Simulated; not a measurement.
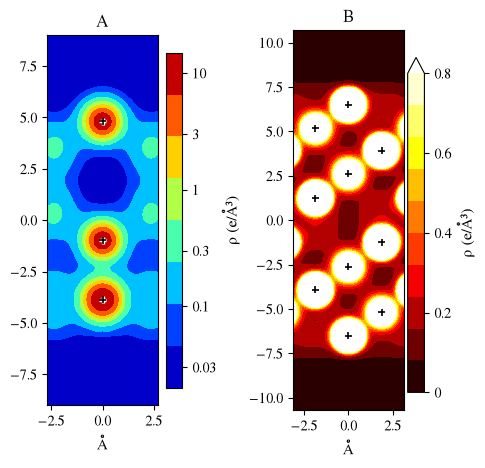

The valence charge density (pseudo) of 2 systems, each on a plane through atoms (crosses mark nuclei in the plane).

The calculation used an electronic-structure code, DFT PBE, spin-orbit coupling, plane waves, PAW.

System 1: In$_{2}$Au (slab), the (010) plane of the calculation cell, a cut from vacuum to vacuum. 

System 2: Hf$_{3}$N$_{2}$ (slab), the (110) plane of the calculation cell, a cut from vacuum to vacuum. 

```
CELL_PARAMETERS angstrom
3.22607 0.00000 0.00000
-1.61304 2.79386 0.00000
0.00000 0.00000 28.05941
ATOMIC_POSITIONS crystal
Hf 0.00000 0.00000 0.26831
N 0.33333 0.66667 0.31501
Hf 0.66667 0.33333 0.36020
N 0.00000 0.00000 0.40682
Hf 0.33333 0.66667 0.45549
Hf 0.66667 0.33333 0.54451
N 0.00000 0.00000 0.59318
Hf 0.33333 0.66667 0.63980
N 0.66667 0.33333 0.68499
Hf 0.00000 0.00000 0.73169
```

Q: Which map belongs to which system?

A: Panel A is system 1, In$_{2}$Au: the plane holds Au and In. In–Au (2.89 Å): ρ is about 0.27 e/Å³ halfway. Panel B is system 2, Hf$_{3}$N$_{2}$: the plane holds Hf and N. Hf–N (2.28 Å): ρ at the midpoint is about 0.5 e/Å³.

Of two timed runs behind this (PBE single point with spin-orbit coupling; inputs of 9 to 10 atoms), the shorter took 10 min of wall time and the longer 27 min, on 2 to 4 threads of Arm Neoverse V1 or Arm Neoverse V2. The hosts were shared, so the times are rough. The program was a development build.
